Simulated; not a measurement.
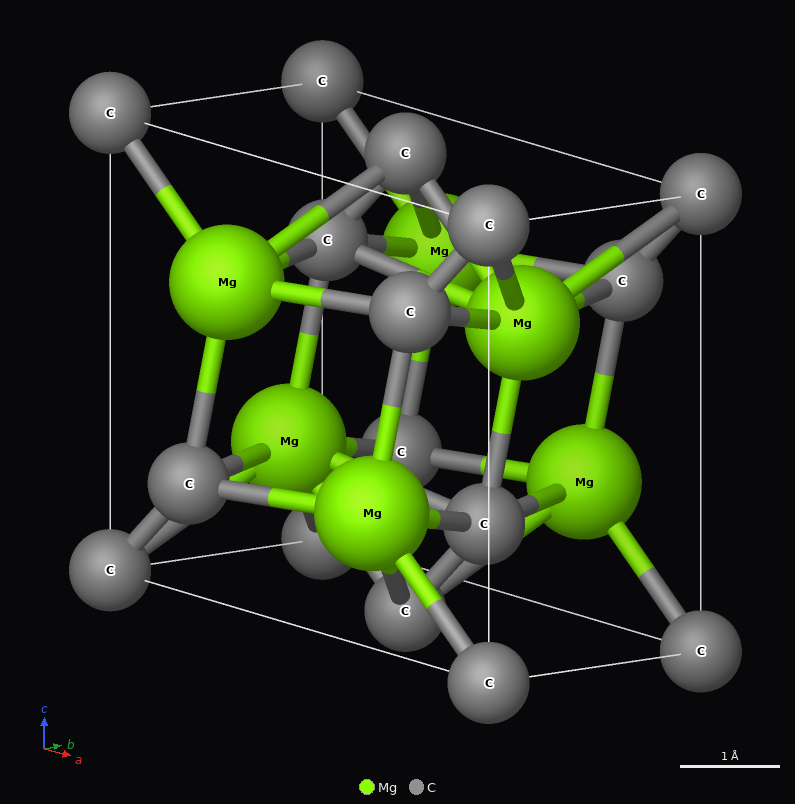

The figure gives a ball-and-stick picture of the atoms, viewed from a general direction. Thin lines show the conventional unit cell, with boundary atoms drawn in all their periodic places. Cell: a = 4.533 Å, b = 4.343 Å, c = 4.664 Å, α = 90.00°, β = 102.24°, γ = 90.00°.

Give a description of the structure.

- Its composition is Mg₂C₃.
- Space group: C2/m (No. 12). Lattice: base-centred monoclinic.
- Atoms per cell: 10 (4 Mg, 6 C).
- With all contacts inside bonding distance counted, the coordination numbers are Mg 9 and C 7 to 8 (mean 7.3).

The structure comes from a structure as deposited in the Crystallography Open Database. It was relaxed with the program, DFT PBEsol, scalar-relativistic, plane waves, PAW under a constraint or pressure on the cell, so some stress remains.

At this level of theory the run's own cell isn't at rest (compressed, at 30 GPa), so its distances can differ from those at equilibrium, the more so the softer the solid.

The run behind this (5 atoms in its input) needed 55 s (wall time) on one thread of Arm Neoverse V2, with a peak memory of 0.41 GiB. The host was shared, so the time is rough. The program was a development build.
